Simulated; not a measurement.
Hf$_{5}$Si$_{6}$GeO$_{24}$ (cell with a defect)

Input file:

```
crystal:
  lattice:
    - [-6.6449050358, 0.0, 0.0]
    - [0.0, 6.6449050358, 0.0]
    - [3.3224525179, -3.3224525179, -9.0224221558]
  atoms:
    - { symbol: Ge, position: [0.0, 0.0, 0.0] }
    - { symbol: Hf, position: [0.3333333333, 0.3333333333, 0.6666666667] }
    - { symbol: Hf, position: [0.6666666667, 0.6666666667, 0.3333333333] }
    - { symbol: Hf, position: [0.25, 0.75, 0.5] }
    - { symbol: Hf, position: [0.5833333333, 0.0833333333, 0.1666666667] }
    - { symbol: Hf, position: [0.9166666667, 0.4166666667, 0.8333333333] }
    - { symbol: Si, position: [0.75, 0.25, 0.5] }
    - { symbol: Si, position: [0.0833333333, 0.5833333333, 0.1666666667] }
    - { symbol: Si, position: [0.4166666667, 0.9166666667, 0.8333333333] }
    - { symbol: Si, position: [0.8333333333, 0.8333333333, 0.6666666667] }
    - { symbol: Si, position: [0.1666666667, 0.1666666667, 0.3333333333] }
    - { symbol: Si, position: [0.5, 0.5, 1.0] }
    - { symbol: O, position: [0.8936870261, 0.7094779486, 0.7873740523] }
    - { symbol: O, position: [0.2270203595, 0.042811282, 0.4540407189] }
    - { symbol: O, position: [0.5603536928, 0.3761446153, 0.1207073856] }
    - { symbol: O, position: [0.6261446153, 0.3103536928, 0.6207073856] }
    - { symbol: O, position: [0.9594779486, 0.6436870261, 0.2873740523] }
    - { symbol: O, position: [0.292811282, 0.9770203595, 0.9540407189] }
    - { symbol: O, position: [0.9945627703, 0.3103536928, 0.6207073856] }
    - { symbol: O, position: [0.3278961036, 0.6436870261, 0.2873740523] }
    - { symbol: O, position: [0.661229437, 0.9770203595, 0.9540407189] }
    - { symbol: O, position: [0.2270203595, 0.411229437, 0.4540407189] }
    - { symbol: O, position: [0.5603536928, 0.7445627703, 0.1207073856] }
    - { symbol: O, position: [0.8936870261, 0.0778961036, 0.7873740523] }
    - { symbol: O, position: [0.957188718, 0.7729796405, 0.5459592811] }
    - { symbol: O, position: [0.2905220514, 0.1063129739, 0.2126259477] }
    - { symbol: O, position: [0.6238553847, 0.4396463072, 0.8792926144] }
    - { symbol: O, position: [0.6896463072, 0.3738553847, 0.3792926144] }
    - { symbol: O, position: [0.0229796405, 0.707188718, 0.0459592811] }
    - { symbol: O, position: [0.3563129739, 0.0405220514, 0.7126259477] }
    - { symbol: O, position: [0.6896463072, 0.0054372297, 0.3792926144] }
    - { symbol: O, position: [0.0229796405, 0.338770563, 0.0459592811] }
    - { symbol: O, position: [0.3563129739, 0.6721038964, 0.7126259477] }
    - { symbol: O, position: [0.9221038964, 0.1063129739, 0.2126259477] }
    - { symbol: O, position: [0.2554372297, 0.4396463072, 0.8792926144] }
    - { symbol: O, position: [0.588770563, 0.7729796405, 0.5459592811] }
  host:
    lattice:
      - [-3.3224525179, 3.3224525179, 3.0074740519]
      - [3.3224525179, -3.3224525179, 3.0074740519]
      - [3.3224525179, 3.3224525179, -3.0074740519]
    atoms:
      - { symbol: Hf, position: [0.0, 0.0, 0.0] }
      - { symbol: Hf, position: [0.75, 0.25, 0.5] }
      - { symbol: Si, position: [0.25, 0.75, 0.5] }
      - { symbol: Si, position: [0.5, 0.5, 0.0] }
      - { symbol: O, position: [0.1347298441, 0.3189389216, 0.8157909225] }
      - { symbol: O, position: [0.0689389216, 0.7531479991, 0.6842090775] }
      - { symbol: O, position: [0.0689389216, 0.3847298441, 0.3157909225] }
      - { symbol: O, position: [0.5031479991, 0.3189389216, 0.1842090775] }
      - { symbol: O, position: [0.6810610784, 0.4968520009, 0.8157909225] }
      - { symbol: O, position: [0.6152701559, 0.9310610784, 0.6842090775] }
      - { symbol: O, position: [0.2468520009, 0.9310610784, 0.3157909225] }
      - { symbol: O, position: [0.6810610784, 0.8652701559, 0.1842090775] }
basis:
  ecutwfc: 420
  xc_grid: 2
kpoints:
  mp_grid: { grid: [2, 2, 2], shift: [0.0, 0.0, 0.0] }
hamiltonian:
  xc: pbe
scf:
  occupations: { method: gaussian, width: 0.02 }
output:
  forces: true
  stress: false
  eigenvalues: true
  charged_corrections: { defect_position: [0.0, 0.0, 0.0] }
  write_density: true
  write_potential: true
  elf: true
  volumetric_format: npy
relax:
  adjacent_minimum: "off"
  f_tol: 0.03
  max_steps: 40
```

Command:

```sh
dft run input.yaml --threads 8 --pin off --max-ram 16384MiB --backend cpu --events-out ev --progress --plain --runs-dir out
```

The fields are those of the relaxed geometry.

These are results of DFT PBE, scalar-relativistic, plane waves, PAW, not measurements.

Question: What will maps of the valence pseudo-density and electron localisation function show?

Answer: Si–O (1.64 Å): the density is about 1.2 e/Å³ at the midpoint; the ELF peaks at about 0.85 between the atoms, as expected for a polar covalent bond.
Ge–O (2.23 Å): the density is about 0.41 e/Å³ at the midpoint; the ELF peaks at about 0.85 in the valence shell of O, 0.6 Å from its nucleus, and is about 0.35 at the midpoint.
Hf–O (2.28 Å): ρ at the midpoint is about 0.46 e/Å³; the ELF peaks at about 0.85 in the valence shell of O, 0.7 Å from its nucleus, and drops to about 0.15 between the two atoms: no shared electron pair shows on this line.

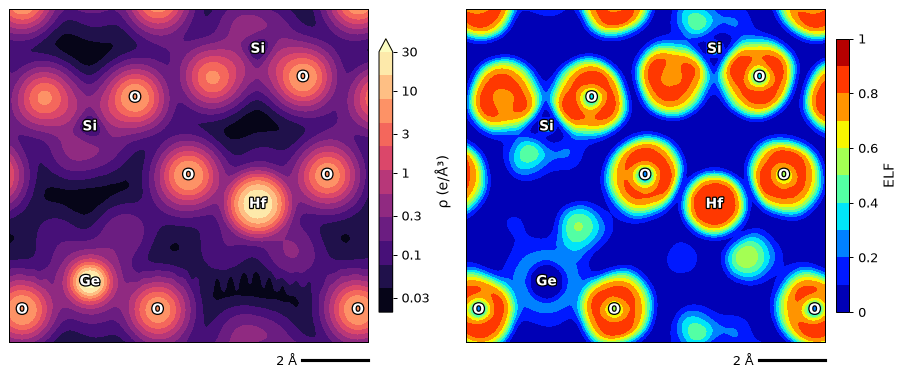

Computed valence pseudo-density and electron localisation function on the (110) plane of the calculation cell, in this order. Atoms just off the plane (O, 0.4 Å away) can leave unmarked features too.

The density is the valence pseudo-density of a PAW calculation; it isn't the true density close to the nuclei.

Cost: the PBE relaxation behind this (36 atoms in its input) took 16 s on 8 threads of Arm Neoverse V2, with a peak memory of 1.6 GiB. The machine was shared, and the program was a development build.
